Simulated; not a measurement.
## Geometry relaxation, with input and output: MnSi47 (part 3 of 3)

The same run, continued: MnSi47 (defect cell, 48 atoms in the cell); DFT PBE, scalar-relativistic, plane waves, PAW, spin-polarised; cutoff 420 eV, 2×2×2 k-mesh, Gaussian smearing of 0.02 eV, collinear spins. The structure derives from a Materials Project entry. It belongs to a series of runs on one base structure; here: Mn on a Si site (f), charge +0, atoms relaxed at the host's cell, started again with a moment of 1 μB.

Trajectory as extended XYZ (Å, eV, eV/Å), 2 frames, from step=1 to step=2
```
48
Lattice="-3.8513 -6.6706 6.3650 7.7026 0.0000 6.3650 -3.8513 6.6706 6.3650" Properties=species:S:1:pos:R:3:forces:R:3 step=1 energy=-33779.15887
Mn   -1.9256   -1.1118    6.8525    0.0000   0.0000   0.0010
Si   -3.8388    2.1945    6.7534   -0.0015   0.0006   0.0028
Si   -0.0215   -4.4130    6.7809    0.0001  -0.0016   0.0033
Si    1.8943   -1.1080    6.7534    0.0013   0.0010   0.0028
Si    1.9659   -1.1101   13.1459   -0.0014   0.0007   0.0033
Si   -3.8324   -4.4218    6.7534    0.0002  -0.0016   0.0028
Si   -0.0187    2.1879    6.7809    0.0013   0.0009   0.0033
Si    0.0045    2.2256   13.1328   -0.0010   0.0012   0.0021
Si   -1.9297    5.5617    6.7678   -0.0006  -0.0015   0.0021
Si    3.8508    2.2186    6.7678    0.0016   0.0003   0.0021
Si   -1.9256   -1.1118   13.1437    0.0000   0.0000  -0.0004
Si    5.7769   -1.1118    6.7541    0.0000   0.0000   0.0004
Si    0.0033   -2.2198    9.9901   -0.0016   0.0003   0.0007
Si   -1.9305    1.1128    9.9901    0.0005  -0.0015   0.0007
Si    1.9219   -5.5526    9.9444    0.0003  -0.0015  -0.0017
Si    3.8363   -2.2240    9.9121    0.0005  -0.0001  -0.0032
Si   -3.8497   -2.2283    9.9901    0.0010   0.0012   0.0007
Si    1.9220    1.1166    3.5800   -0.0002   0.0000   0.0012
Si    1.9233    1.1063    9.9451    0.0001  -0.0001   0.0012
Si   -5.7710    1.1125    9.9451    0.0001   0.0001   0.0012
Si   -0.0036    4.4408    9.9444    0.0012   0.0010  -0.0017
Si   -1.9186    1.1250    3.5471   -0.0003  -0.0004  -0.0032
Si    3.8585    4.4472    9.9444   -0.0015   0.0005  -0.0017
Si    0.0079   -2.2363    3.5471   -0.0002   0.0005  -0.0032
Si   -1.9256   -1.1118    9.2211    0.0000   0.0000  -0.0062
Si   -3.8411    2.2069    9.1317   -0.0032  -0.0034   0.0006
Si   -0.0062   -4.4306    9.1578   -0.0035  -0.0009   0.0011
Si    1.9061   -1.1123    9.1317   -0.0014   0.0045   0.0006
Si    1.9430   -1.1147   15.5228    0.0010   0.0035   0.0011
Si   -3.8420   -4.4299    9.1317    0.0046  -0.0010   0.0006
Si   -0.0112    2.2099    9.1578    0.0025  -0.0026   0.0011
Si    0.0041    2.2174   15.5060    0.0019  -0.0021   0.0005
Si   -1.9224    5.5654    9.1410    0.0008   0.0027   0.0005
Si    3.8439    2.2231    9.1410   -0.0027  -0.0007   0.0005
Si   -1.9256   -1.1118   15.5199    0.0000   0.0000   0.0010
Si    5.7769   -1.1118    9.1274    0.0000   0.0000  -0.0027
Si    0.0236   -2.2225   12.3576    0.0038  -0.0023  -0.0016
Si   -1.9384    1.1317   12.3576    0.0001   0.0045  -0.0016
Si    1.9335   -5.5493   12.3228   -0.0010   0.0031  -0.0029
Si    3.8798   -2.2052   12.2689    0.0107   0.0067  -0.0021
Si   -3.8622   -2.2445   12.3576   -0.0039  -0.0022  -0.0016
Si    1.9207    1.1162    5.9591    0.0011  -0.0006   0.0015
Si    1.9243    1.1053   12.3241    0.0000   0.0012   0.0015
Si   -5.7707    1.1138   12.3241   -0.0010  -0.0006   0.0015
Si   -0.0122    4.4492   12.3228   -0.0022  -0.0024  -0.0029
Si   -1.9241    1.0779    5.9039    0.0005  -0.0127  -0.0021
Si    3.8556    4.4355   12.3228    0.0032  -0.0007  -0.0029
Si   -0.0301   -2.2080    5.9039   -0.0112   0.0059  -0.0021
48
Lattice="-3.8513 -6.6706 6.3650 7.7026 0.0000 6.3650 -3.8513 6.6706 6.3650" Properties=species:S:1:pos:R:3:forces:R:3 step=2 energy=-33779.15888
Mn   -1.9256   -1.1118    6.8525    0.0000   0.0000   0.0009
Si   -3.8388    2.1945    6.7534   -0.0014   0.0006   0.0027
Si   -0.0215   -4.4130    6.7809    0.0003  -0.0016   0.0032
Si    1.8943   -1.1080    6.7534    0.0013   0.0009   0.0027
Si    1.9659   -1.1101   13.1459   -0.0015   0.0005   0.0032
Si   -3.8324   -4.4218    6.7534    0.0002  -0.0016   0.0027
Si   -0.0187    2.1879    6.7809    0.0012   0.0010   0.0032
Si    0.0045    2.2256   13.1328   -0.0010   0.0012   0.0021
Si   -1.9297    5.5617    6.7678   -0.0005  -0.0015   0.0021
Si    3.8508    2.2186    6.7678    0.0016   0.0003   0.0021
Si   -1.9256   -1.1118   13.1437    0.0000   0.0000  -0.0005
Si    5.7769   -1.1118    6.7541    0.0000   0.0000   0.0003
Si    0.0033   -2.2198    9.9901   -0.0017   0.0004   0.0008
Si   -1.9305    1.1128    9.9901    0.0005  -0.0016   0.0008
Si    1.9219   -5.5526    9.9444    0.0003  -0.0016  -0.0018
Si    3.8363   -2.2240    9.9121    0.0004  -0.0001  -0.0031
Si   -3.8497   -2.2283    9.9901    0.0012   0.0013   0.0008
Si    1.9220    1.1166    3.5800   -0.0001   0.0000   0.0012
Si    1.9233    1.1063    9.9451    0.0001  -0.0001   0.0012
Si   -5.7710    1.1125    9.9451    0.0001   0.0001   0.0012
Si   -0.0036    4.4408    9.9444    0.0012   0.0010  -0.0018
Si   -1.9186    1.1250    3.5471   -0.0003  -0.0003  -0.0031
Si    3.8585    4.4472    9.9444   -0.0015   0.0005  -0.0018
Si    0.0079   -2.2363    3.5471   -0.0001   0.0004  -0.0031
Si   -1.9256   -1.1118    9.2211    0.0000   0.0000  -0.0053
Si   -3.8411    2.2069    9.1317   -0.0032  -0.0034   0.0006
Si   -0.0062   -4.4306    9.1578   -0.0035  -0.0009   0.0011
Si    1.9061   -1.1123    9.1317   -0.0013   0.0044   0.0006
Si    1.9430   -1.1147   15.5228    0.0010   0.0035   0.0011
Si   -3.8420   -4.4299    9.1317    0.0045  -0.0011   0.0006
Si   -0.0112    2.2099    9.1578    0.0025  -0.0026   0.0011
Si    0.0041    2.2174   15.5060    0.0019  -0.0020   0.0004
Si   -1.9224    5.5654    9.1410    0.0008   0.0027   0.0004
Si    3.8439    2.2231    9.1410   -0.0027  -0.0007   0.0004
Si   -1.9256   -1.1118   15.5199    0.0000   0.0000   0.0010
Si    5.7769   -1.1118    9.1274    0.0000   0.0000  -0.0026
Si    0.0236   -2.2225   12.3576    0.0039  -0.0023  -0.0015
Si   -1.9384    1.1317   12.3576    0.0001   0.0045  -0.0015
Si    1.9335   -5.5493   12.3228   -0.0010   0.0030  -0.0028
Si    3.8798   -2.2052   12.2689    0.0103   0.0065  -0.0024
Si   -3.8622   -2.2445   12.3576   -0.0039  -0.0022  -0.0015
Si    1.9207    1.1162    5.9591    0.0011  -0.0006   0.0015
Si    1.9243    1.1053   12.3241    0.0000   0.0012   0.0015
Si   -5.7707    1.1138   12.3241   -0.0010  -0.0006   0.0015
Si   -0.0122    4.4492   12.3228   -0.0022  -0.0024  -0.0028
Si   -1.9241    1.0779    5.9039    0.0005  -0.0121  -0.0024
Si    3.8556    4.4355   12.3228    0.0031  -0.0007  -0.0028
Si   -0.0301   -2.2080    5.9039   -0.0107   0.0057  -0.0024
```

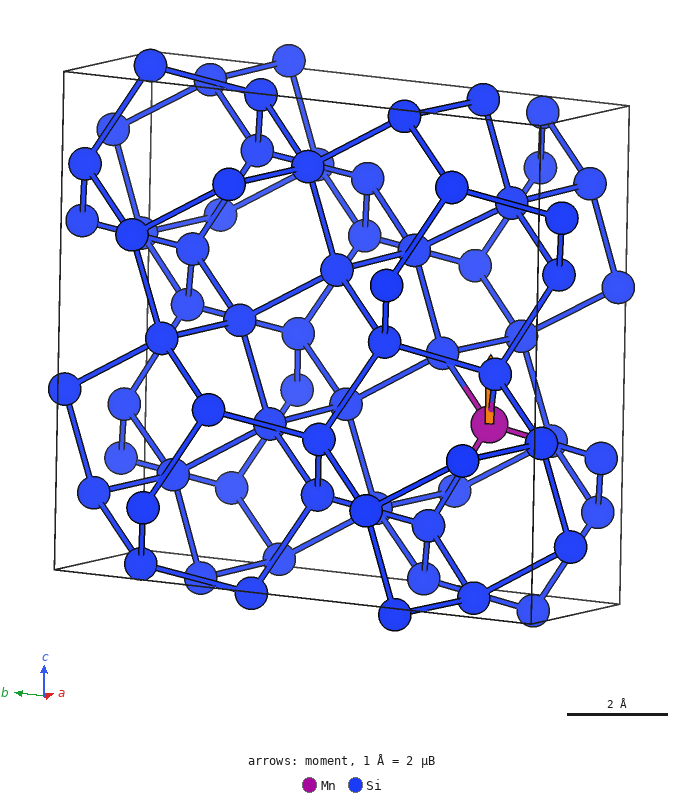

Fig. 1: Magnetic moments of the sites as orange arrows (ball-and-stick view of the cell of the calculation, seen at an oblique angle); small moments hardly show. The run is collinear, so the axis drawn is arbitrary. Site moments: Mn1 (2.85 μB); Si40, Si46, Si48 (−0.06 μB). They are counted near the atoms and needn't add up to the moment of the cell. Atoms are counted from 1 in the order of the input.

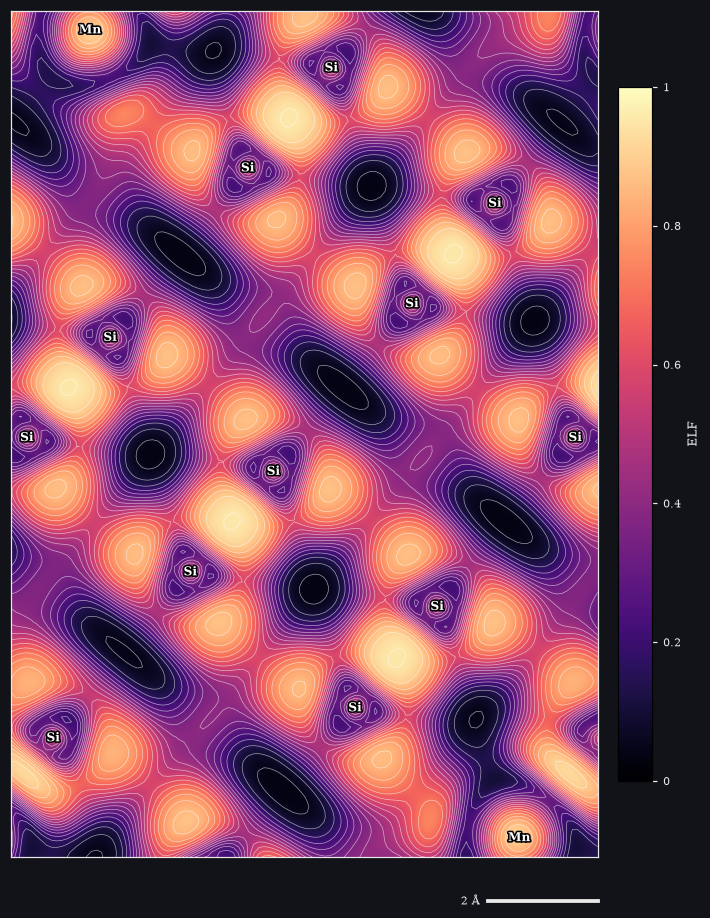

Fig. 2: ELF on the (11̄0) plane of the calculation cell. The section cuts through Mn and Si sites. Si–Si (2.38 Å): the ELF peaks at about 0.95 between the atoms (a shared electron pair). The strong features right at Mn lie inside the PAW spheres (semicore, d or f shells) and say nothing about bonding. The fields are those of the smooth PAW valence density.

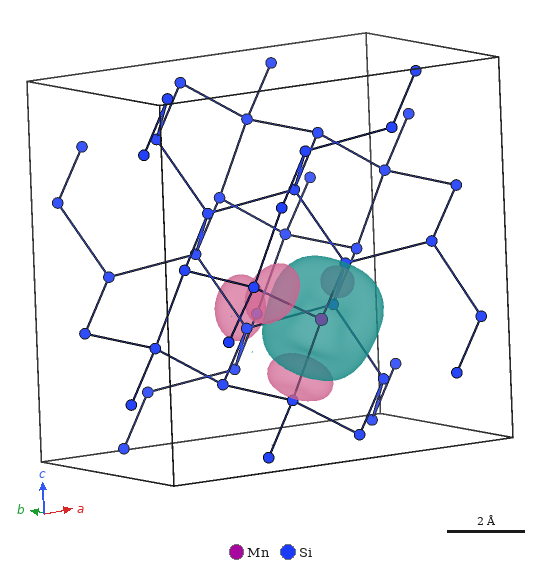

Fig. 3: Isosurfaces of the spin density (up minus down) at +0.015 (teal) and −0.015 e/Å³ (pink), seen at an oblique angle. Sticks mark near contacts. The outline is the calculation cell. The largest spin moments sit on Mn: +2.9 μB in one cell of 48 atoms: a single local moment. The cell of the calculation (48 atoms) carries 3.0 μB net.

This output came from the following input.

Input
```yaml
crystal:
  lattice:
    - [-3.8512806405, -6.6706137437, 6.3650226989]
    - [7.7025612811, 1.0e-10, 6.3650226989]
    - [-3.8512806406, 6.6706137436, 6.3650226989]
  atoms:
    - { symbol: Mn, position: [0.5255269516, 0.1921936183, 0.3588602849], spin: 1.0 }
    - { symbol: Si, position: [0.3553085535, 0.0214163124, 0.6842883086] }
    - { symbol: Si, position: [0.6868254768, 0.3532468812, 0.0252634302] }
    - { symbol: Si, position: [0.3547496457, 0.517621642, 0.1886418868] }
    - { symbol: Si, position: [0.6865802146, 0.8585967635, 0.5201588101] }
    - { symbol: Si, position: [0.8509549753, 0.0219752201, 0.1880829791] }
    - { symbol: Si, position: [0.1919300969, 0.3534921434, 0.5199135479] }
    - { symbol: Si, position: [0.5207444007, 0.6881459764, 0.8543873287] }
    - { symbol: Si, position: [0.0210539953, 0.1874110673, 0.8548126431] }
    - { symbol: Si, position: [0.0214793097, 0.687720662, 0.354077734] }
    - { symbol: Si, position: [0.8549943827, 0.5216610494, 0.6883277161] }
    - { symbol: Si, position: [0.1870402107, 0.8537068774, 0.0203735441] }
    - { symbol: Si, position: [0.6894233177, 0.5234674801, 0.3566443752] }
    - { symbol: Si, position: [0.5233110419, 0.3560899843, 0.6901341468] }
    - { symbol: Si, position: [0.8538087703, 0.6871298276, 0.0214109921] }
    - { symbol: Si, position: [0.5197819404, 0.8511293526, 0.186372781] }
    - { symbol: Si, position: [0.8568008135, 0.1899777086, 0.522756651] }
    - { symbol: Si, position: [0.0206153301, 0.3538412128, 0.1880002823] }
    - { symbol: Si, position: [0.354666949, 0.6872819968, 0.5205078794] }
    - { symbol: Si, position: [0.6871745461, 0.0213336157, 0.8539486635] }
    - { symbol: Si, position: [0.1880776587, 0.520475437, 0.8537964943] }
    - { symbol: Si, position: [0.184462686, 0.0197061143, 0.3531152737] }
    - { symbol: Si, position: [0.020463161, 0.8547443254, 0.6871421036] }
    - { symbol: Si, position: [0.3530394476, 0.186448607, 0.0177960193] }
    - { symbol: Si, position: [0.6495699991, 0.3162366657, 0.4829033324] }
    - { symbol: Si, position: [0.4790286536, 0.1457694438, 0.8098680145] }
    - { symbol: Si, position: [0.8119549354, 0.4790553005, 0.1477619681] }
    - { symbol: Si, position: [0.4791027771, 0.6432013478, 0.3123619869] }
    - { symbol: Si, position: [0.8123886339, 0.9810953015, 0.6452882687] }
    - { symbol: Si, position: [0.9765346812, 0.1456953202, 0.3124361104] }
    - { symbol: Si, position: [0.3144286348, 0.478621602, 0.6457219672] }
    - { symbol: Si, position: [0.6456573318, 0.8123956659, 0.9780731723] }
    - { symbol: Si, position: [0.144739839, 0.3123239984, 0.9790623325] }
    - { symbol: Si, position: [0.1457289992, 0.8114065057, 0.4789906651] }
    - { symbol: Si, position: [0.9794342044, 0.6461008711, 0.8127675378] }
    - { symbol: Si, position: [0.3113303158, 0.9779969824, 0.1446636491] }
    - { symbol: Si, position: [0.8127256112, 0.6492075662, 0.4795519115] }
    - { symbol: Si, position: [0.6462185781, 0.4793922778, 0.8158742329] }
    - { symbol: Si, position: [0.9776182469, 0.8126902879, 0.1457109867] }
    - { symbol: Si, position: [0.6399127867, 0.9783193469, 0.3093215853] }
    - { symbol: Si, position: [0.9825408995, 0.3128852448, 0.6460589445] }
    - { symbol: Si, position: [0.1452922193, 0.4783191492, 0.3126174215] }
    - { symbol: Si, position: [0.4792840881, 0.811958886, 0.6449858159] }
    - { symbol: Si, position: [0.8116524825, 0.1459507548, 0.9786255527] }
    - { symbol: Si, position: [0.3123776533, 0.6442849135, 0.9793569546] }
    - { symbol: Si, position: [0.3116526803, 0.1426549187, 0.47324612] }
    - { symbol: Si, position: [0.1460236212, 0.97904432, 0.8109515802] }
    - { symbol: Si, position: [0.475988252, 0.3065794533, 0.1449860136] }
  host:
    lattice:
      - [3.8512806406, 0.0, 0.0]
      - [-1.9256403203, 3.3353068718, 0.0]
      - [0.0, 0.0, 6.3650226989]
    atoms:
      - { symbol: Si, position: [0.3333333333, 0.6666666667, 0.0629309398] }
      - { symbol: Si, position: [0.6666666667, 0.3333333333, 0.5629309398] }
      - { symbol: Si, position: [0.3333333333, 0.6666666667, 0.4370690602] }
      - { symbol: Si, position: [0.6666666667, 0.3333333333, 0.9370690602] }
basis:
  ecutwfc: 420
  xc_grid: 2
kpoints:
  mp_grid: { grid: [2, 2, 2], shift: [0.5, 0.5, 0.5] }
hamiltonian:
  xc: pbe
scf:
  occupations: { method: gaussian, width: 0.02 }
output:
  forces: true
  stress: false
  eigenvalues: true
  populations: true
  charged_corrections:
    defect_position: [0.52097698, 0.18764365, 0.35431031]
    epsilon: [[12.6179, 0.0, 0.0], [0.0, 12.6179, 0.0], [0.0, 0.0, 13.7067]]
  write_density: true
  write_potential: true
  elf: true
  volumetric_format: npy
magnetization:
  spin_polarized: true
relax:
  adjacent_minimum: "off"
  f_tol: 0.025
  max_steps: 45
```

Command:
```bash
dft run input.yaml --threads 4 --pin off --max-ram 10240MiB --backend cpu --events-out ev --progress --plain --runs-dir out
```

Summary

```csv
quantity,value
outcome,converged
electrons treated,203
free energy,−33779.1589 eV
Fermi energy,6.301 eV
gap on the k-point mesh,0.18 eV
net moment of the cell,3.00 μB
integrated absolute moment,4.10 μB
final volume,981.12 Å³
largest force (length of the vector) at the end,0.012 eV/Å
hardware,"4 threads of Intel Xeon (Granite Rapids), 32 GiB of memory available, shared host"
wall time,51 s (CPU time 3.1 min)
peak memory,3 GiB
```
